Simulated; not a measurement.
**Band-structure calculation of YGa$_{2}$**

YGa$_{2}$ (3 atoms in the cell), computed with DFT, LDA, all-electron LAPW, scalar-relativistic, no spin polarisation.

The structure derives from an entry of the Crystallography Open Database. Its volume is 0.98 times that of the source entry. It belongs to a series of runs on one base structure; here: volume scaled by 0.98.

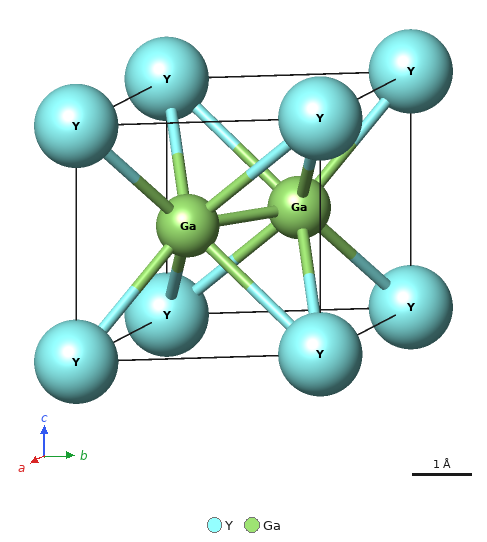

*The structure as given in the input (ball-and-stick view of the cell of the calculation, seen slightly off an axis). An atom can appear more than once, as a periodic image.*

Near neighbours in the periodic cell (some may lie outside the picture): Y has 12 Ga at 3.16 Å; Ga has 3 Ga at 2.41 Å and 6 Y at 3.16 Å.

## Results in brief

```tsv
quantity	value
outcome	converged
space group (tolerance 0.01 Å)	P6/mmm (191)
electrons in bands	71
free energy	−197666.3746 eV
Fermi energy	12.597 eV
pressure	−4.34 GPa
electronic character	metal
largest force (length of the vector)	under 0.001 eV/Å
hardware	1 thread of Arm Neoverse V2, 112 GiB of memory available, shared host
wall time	86 s
peak memory	0.75 GiB
```

## Input
```yaml
crystal:
  lattice:
    - [4.1827361237, 0.0, 0.0]
    - [-2.0913680619, 3.6223557405, 0.0]
    - [0.0, 0.0, 4.084401853]
  atoms:
    - { symbol: "Y", position: [0.0, 0.0, 0.0] }
    - { symbol: Ga, position: [0.3333333333, 0.6666666667, 0.5] }
    - { symbol: Ga, position: [0.6666666667, 0.3333333333, 0.5] }
kpoints:
  mp_grid: { grid: [11, 11, 10] }
  band_path:
    path:
      - [0.0, 0.0, 0.0]
      - [0.5, 0.0, 0.0]
      - [0.3333333333, 0.3333333333, 0.0]
      - [0.0, 0.0, 0.0]
      - [0.0, 0.0, 0.5]
      - [0.5, 0.0, 0.5]
      - [0.3333333333, 0.3333333333, 0.5]
      - [0.0, 0.0, 0.5]
      - [0.5, 0.0, 0.5]
    npoints: 5
scf:
  occupations: { method: fermi_dirac, width: 0.03 }
hamiltonian:
  xc: lda
  pseudopotentials: { kind: all_electron, lapw: { basis_error: 0.001 } }
output:
  forces: true
  stress: true
  eigenvalues: true
```

Launch command:
```bash
dft run input.yaml --threads 1 --pin off --max-ram 4096MiB --backend cpu --events-out ev --progress --plain --runs-dir out
```

## What the program printed
```
LAPW: plane waves up to 9.358 Å⁻¹, error target 1.0e-3 eV per atom; small_component_spin mean_spin; Ga in spheres of 1.207 Å, 21 of its electrons in bands, Dirac shells []; Y in spheres of 1.207 Å, 29 of its electrons in bands, Dirac shells [] (how accurate: hamiltonian.pseudopotentials.lapw.basis_error, Limitations)
Engine: dft, aarch64-unknown-linux-gnu
Pseudopotentials: kind: all_electron
Pseudopotential: Y, LAPW, valence charge 29, lapw/all_electron/scalar/gaussian/Y, Koelling and Harmon's equation, gaussian nucleus
Pseudopotential: Ga, LAPW, valence charge 21, lapw/all_electron/scalar/gaussian/Ga, Koelling and Harmon's equation, gaussian nucleus
Functional definition: SPW92
  exchange = slater_x
  correlation = pw_c
Crystal: 3 atoms, lattice volume = 61.884 Å³
Basis set: ecut = 333.61423588293496 eV, 877 PW (Γ), exchange–correlation at level 2
Bands: 43, of which v1, the nominal top of the filled ones, is band 36 counted from 1 (35 counted from 0)
Symmetry: 24 space group operations
Space group: P6/mmm (ITA 191), of the structure as read, at distance tolerance 4.0e-5 Å
k-points: 96 of 1210
Non-local potential: Y, projectors of the file, none
Non-local potential: Ga, projectors of the file, none
Initial density: superposition of atomic densities (chi_scale 0.1, normalization cell, long waves kept (reshape's long-wave potential 0.00 eV rms))
Initial wavefunctions: plane waves of lowest kinetic energy (no species holds an atomic orbital)
Functional: x = slater, c = lda
iter 1 solved again at ethr=5.95e-4 eV; its pass at ethr=1.00e-1 eV (dr2=4.22e-1 eV) is discarded
SCF iter   1: F=—  HF=-197666.660173 eV  |F-HF|=—  |Δ(HF+E_count)|=         —  Δρ=2.05e-2  dr2=4.23e-1  ethr=5.95e-4  ⟨swp⟩=2.7  Hψ=25499  notcnv=0
preconditioner: auto → Kerker (q_TF=auto, 2.792 Å⁻¹)  [metal: Δε(μ)=0.029 eV  Ē_g=16.927 eV  σ=0.030 eV  W_gap=0.23  n_scr=20 (ndim 8)  ℏωp=27.9 eV  f_vac=0.000  D(μ)=1.36/eV (n_scr^D=8)]
SCF iter   2: F=—  HF=-197666.497440 eV  |F-HF|=—  |Δ(HF+E_count)|=   1.63e-1  Δρ=1.48e-2  dr2=3.21e-1  ethr=5.95e-4  ⟨swp⟩=2.0  Hψ=12119  notcnv=0
SCF iter   3: F=—  HF=-197666.423102 eV  |F-HF|=—  |Δ(HF+E_count)|=   7.43e-2  Δρ=1.07e-2  dr2=1.61e-1  ethr=4.52e-4  ⟨swp⟩=2.0  Hψ=12108  notcnv=0
SCF iter   4: F=—  HF=-197666.385573 eV  |F-HF|=—  |Δ(HF+E_count)|=   3.75e-2  Δρ=4.92e-3  dr2=3.86e-2  ethr=2.27e-4  ⟨swp⟩=2.0  Hψ=11785  notcnv=0  defer=1
iter 5 solved again at ethr=5.83e-7 eV; its pass at ethr=5.44e-5 eV (dr2=4.14e-4 eV) is discarded
SCF iter   5: F=—  HF=-197666.375150 eV  |F-HF|=—  |Δ(HF+E_count)|=   1.04e-2  Δρ=6.61e-4  dr2=4.14e-4  ethr=5.83e-7  ⟨swp⟩=2.1  Hψ=20559  notcnv=0
SCF iter   6: F=—  HF=-197666.374647 eV  |F-HF|=—  |Δ(HF+E_count)|=   5.03e-4  Δρ=3.09e-4  dr2=1.11e-4  ethr=5.82e-7  ⟨swp⟩=2.0  Hψ=11391  notcnv=0
SCF iter   7: F=—  HF=-197666.374563 eV  |F-HF|=—  |Δ(HF+E_count)|=   8.41e-5  Δρ=1.59e-4  dr2=2.59e-5  ethr=1.56e-7  ⟨swp⟩=2.0  Hψ=11391  notcnv=0
SCF iter   8: F=—  HF=-197666.374557 eV  |F-HF|=—  |Δ(HF+E_count)|=   6.63e-6  Δρ=2.53e-5  dr2=7.74e-7  ethr=3.65e-8  ⟨swp⟩=2.5  Hψ=11456  notcnv=0
SCF iter   9: F=—  HF=-197666.374557 eV  |F-HF|=—  |Δ(HF+E_count)|=   1.35e-7  Δρ=1.13e-5  dr2=1.13e-7  ethr=1.09e-9  ⟨swp⟩=2.7  Hψ=11483  notcnv=0
SCF iter  10: F=-197666.374556 eV  HF=-197666.374557 eV  |F-HF|=2.27e-8  |Δ(HF+E_count)|=   1.15e-8  Δρ=3.80e-6  dr2=2.14e-8  ethr=1.59e-10  ⟨swp⟩=3.0  Hψ=11602  notcnv=0
SCF 1 converged in 10 iterations: F = -197666.374556 eV  dr2 = 2.14e-8
```

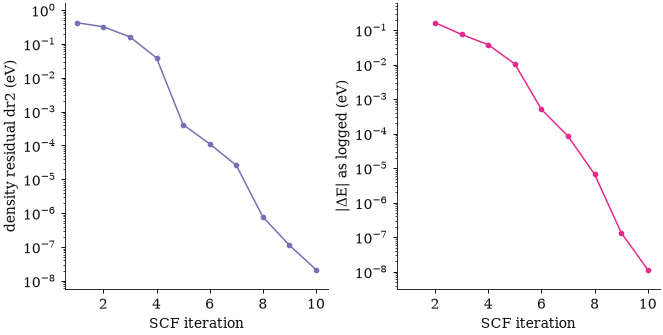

*Convergence of the self-consistent field: density residual dr2 and size of the energy change against the SCF iteration.*

The residual falls at every step.

```
NSCF: frozen V_eff on 41 k-points
SCF converged after 10 iterations
Free energy (F): -197666.374556 eV
Harris-Foulkes:  -197666.374557 eV  (|F-HF|=2.27e-8)
Internal energy: -197666.370859 eV  (E = F + TS)
E sigma→0 (E₀):  -197666.372708 eV
Entropy (-TS):   -0.003698 eV (-1.233 meV/atom)
Fermi energy:    12.596859 eV
--- Per-component energies (eV) ---
  E_band       = -5209.790036
  E_kinetic    = 202544.922151
  E_xc         = -6846.936003
  E_electrostatic = -393364.357006  (all electrons and nuclei)
  E_smearing   = -0.003698  (= −TS)
  E_closure    = 0.000000  (closes the sum)
  E_atoms      = -197651.863829  (free atoms, spherical and without spin; not in F)
  Σ components = -197666.374556   (vs F -197666.374556, Δ=0.00e0)
  Basis errors (estimates in eV, not in F): energy 3.0e-4 per atom: plane waves 2.9e-4 (1.7e-4 summed), levels above the bands 1.2e-75, relativity 7.8e-9, radial functions 9.8e-6, core shells 2.4e-11; eigenvalues (radial functions only) 5.9e-6; not estimated: angular momenta, meshes, grids; target (lapw.basis_error) 1.0e-3; muffin-tin radii Ga 1.207 Å, Y 1.207 Å
--- Forces (eV/Å), atoms counted from 1 ---
  atom   1  Y     -0.00000000     0.00000000     0.00000000
  atom   2  Ga    -0.00000000     0.00000000     0.00000000
  atom   3  Ga     0.00000000     0.00000000     0.00000000
  max |Σ_I F_I| component: 2.31e-18 eV/Å
--- Stress (GPa, compression-positive) ---
       -4.778412       0.000000       0.000000
        0.000000      -4.778412       0.000000
        0.000000       0.000000      -3.462567
  P = ⅓ Tr σ = -4.3398 GPa (-43.398 kbar)
--- Band table (eV; the first three rows and the last of 96) ---
  k-point 0: bands = ["-349.5023", "-267.8995", "-267.8994", "-267.8994", "-133.1505", "-133.1476", "-133.1476", "-133.1453", "-133.1453", "-129.9288", "-129.9239", "-81.1650", "-81.1650", "-81.1393", "-81.1393", "-81.1297", "-81.1253", "-29.8302", "-9.8881", "-9.8092", "-9.8092", "-2.2407", "-2.1589", "-2.1589", "-2.1056", "-2.1056", "-1.9601", "-1.9601", "-1.8281", "-1.8281", "-1.7737", "2.7210", "11.7405", "11.7405", "12.4175", "12.5765", "13.7340", "15.6090", "15.6090", "16.5045", "16.5045", "17.4005", "17.5965"]
  k-point 1: bands = ["-349.5023", "-267.8995", "-267.8994", "-267.8994", "-133.1505", "-133.1476", "-133.1476", "-133.1453", "-133.1453", "-129.9288", "-129.9239", "-81.1650", "-81.1650", "-81.1393", "-81.1393", "-81.1297", "-81.1253", "-29.8297", "-9.8998", "-9.8083", "-9.8083", "-2.2388", "-2.1588", "-2.1588", "-2.1068", "-2.1068", "-1.9614", "-1.9614", "-1.8273", "-1.8273", "-1.7721", "2.8041", "11.4365", "11.8253", "11.8253", "13.3446", "13.8040", "15.0272", "15.0272", "17.2575", "17.2575", "17.2917", "17.2917"]
  k-point 2: bands = ["-349.5023", "-267.8995", "-267.8994", "-267.8994", "-133.1505", "-133.1476", "-133.1476", "-133.1453", "-133.1453", "-129.9288", "-129.9239", "-81.1650", "-81.1650", "-81.1393", "-81.1393", "-81.1297", "-81.1253", "-29.8286", "-9.9302", "-9.8057", "-9.8057", "-2.2336", "-2.1586", "-2.1586", "-2.1098", "-2.1098", "-1.9647", "-1.9647", "-1.8250", "-1.8250", "-1.7677", "3.0380", "10.2979", "12.0766", "12.0766", "14.0091", "14.0829", "14.3250", "14.3250", "16.5548", "16.5548", "18.4694", "18.4694"]
  k-point 95: bands = ["-349.5023", "-267.8995", "-267.8994", "-267.8994", "-133.1505", "-133.1476", "-133.1476", "-133.1453", "-133.1453", "-129.9266", "-129.9261", "-81.1672", "-81.1538", "-81.1506", "-81.1372", "-81.1277", "-81.1273", "-29.8191", "-9.9743", "-9.8815", "-9.8620", "-2.4475", "-2.2400", "-2.2069", "-2.1713", "-1.9915", "-1.9511", "-1.8056", "-1.7913", "-1.7785", "-1.6018", "5.8066", "6.4496", "9.9376", "11.2584", "11.3322", "15.6029", "16.1293", "16.6748", "16.8410", "17.1445", "17.7979", "19.8162"]
```

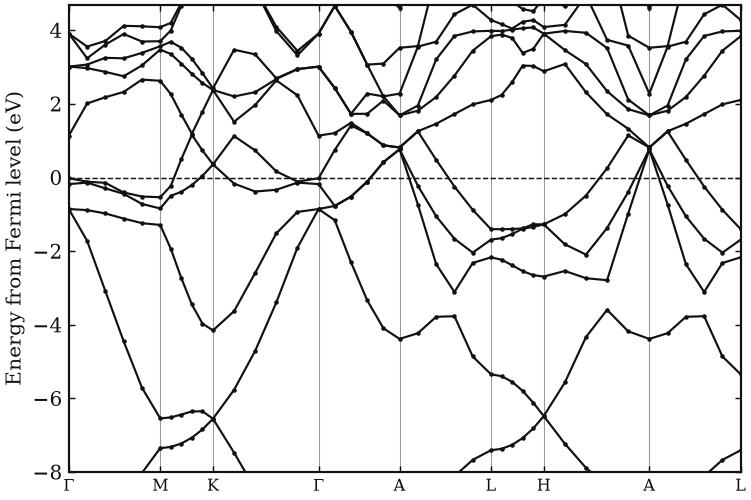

*Band structure along Γ–M–K–Γ–A–L–H–A–L, with energies from the Fermi level.*

Bands cross the Fermi level: a metal at this level of theory.
